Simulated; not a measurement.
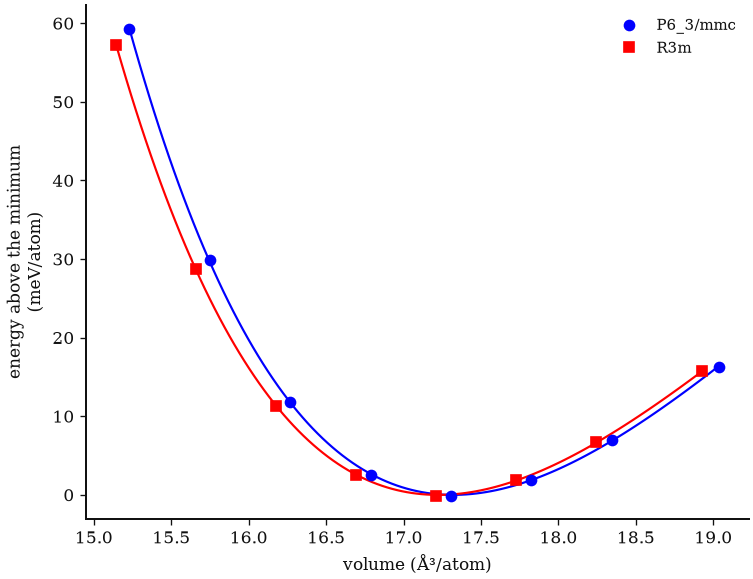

Plotted: energy above the minimum against volume, with one curve for each structure, for MoS₂. Each energy curve has its own zero, so the curves don't rank the structures.

Calculation: third-order Birch-Murnaghan fit to density functional energies at scaled volumes of the given relaxed cell, shape and atoms relaxed at each volume (as far as symmetry leaves them free); energies count from the fitted minimum; plane waves with PAW datasets, Γ-centred k mesh. Level: PBE with D3(BJ), no spin polarisation.

- wave cutoff: 420 eV
- occupations: Gaussian
- smearing width: 0.02 eV

Settings that differ: P6_3/mmc: k mesh 12×12×4; R3m: k mesh 12×12×12.

Give the values behind the plot as a table.

P6_3/mmc:
```tsv
volume (Å³/atom)	energy above the minimum (meV/atom)
15.229	59.3
15.748	29.9
16.267	11.8
16.787	2.5
17.306	-0.1
17.825	1.9
18.344	7.0
19.036	16.3
```

R3m:
```tsv
volume (Å³/atom)	energy above the minimum (meV/atom)
15.144	57.2
15.661	28.7
16.177	11.3
16.693	2.5
17.209	-0.1
17.726	1.9
18.242	6.7
18.930	15.7
```

Caveats: a crossing between the sampled k points may be missed; pressure derivative unusual.

Wall time of the runs with 3 to 6 atoms in the input, where recorded: PBE+D3(BJ) fixed-volume relaxation (14 runs), 50 s to 1.9 min each; PBE+D3(BJ) cell relaxation (2 runs), 68 s to 1.8 min each. They ran on one thread of Arm Neoverse V1 or Arm Neoverse V2. The times give a sense of scale, and aren't a controlled comparison. The hosts were shared with other jobs. The program was a development build.
